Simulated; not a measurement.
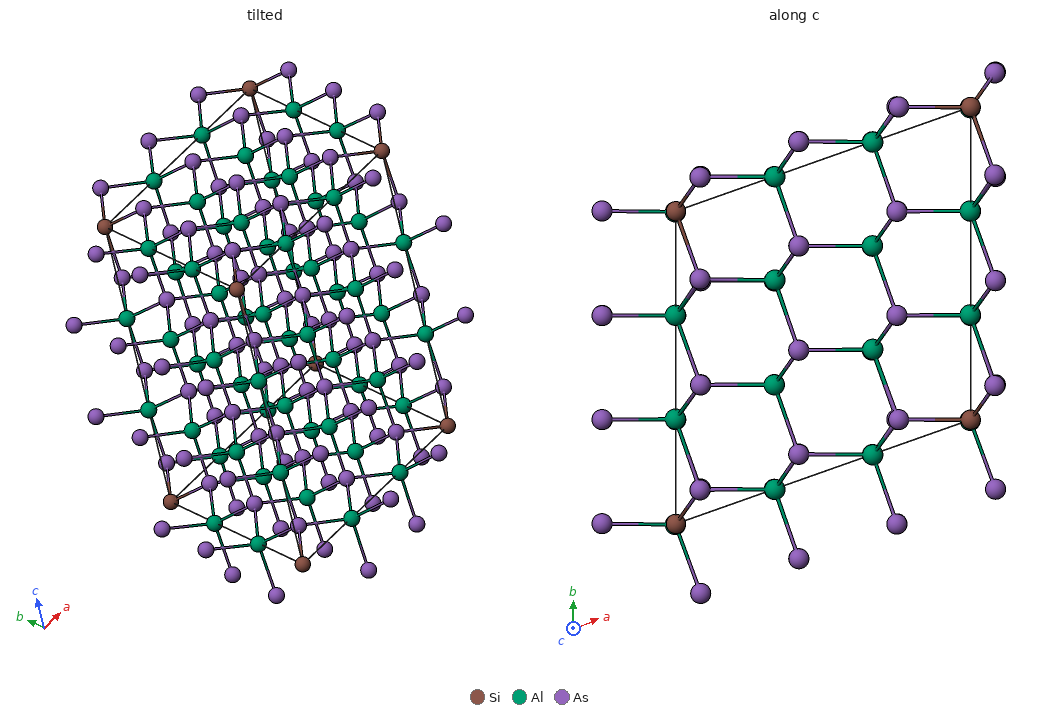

This ball-and-stick model is shown slightly off an axis and along the c axis. The parallelepiped is the simulation cell. Some neighbours outside the box are added.

The lattice constants are a = 12.01 Å, b = 12.01 Å, c = 12.01 Å, α = 60.00°, β = 60.00°, γ = 60.00°.

The composition is Al26SiAs27.

### What kind of lattice is this?

Face-centred cubic.

### To which atoms is each Al bonded?

Each Al has four As in a tetrahedral arrangement at about 2.4 to 2.5 Å.

### Describe the connectivity.

The bonds build a three-dimensional framework.

The cell started as a structure as deposited in the Crystallography Open Database, repeated into a supercell with a point defect put in. The atoms were relaxed in a fixed cell with DFT, PBE, plane-wave PAW, scalar-relativistic, frozen cores.

The run behind this (54 atoms in its input) needed 3.7 min (wall time) on 4 threads of Intel Xeon Platinum 8259CL (Skylake/Cascade Lake), with a peak memory of 7 GiB. The host was shared with other jobs. The program was a development build.
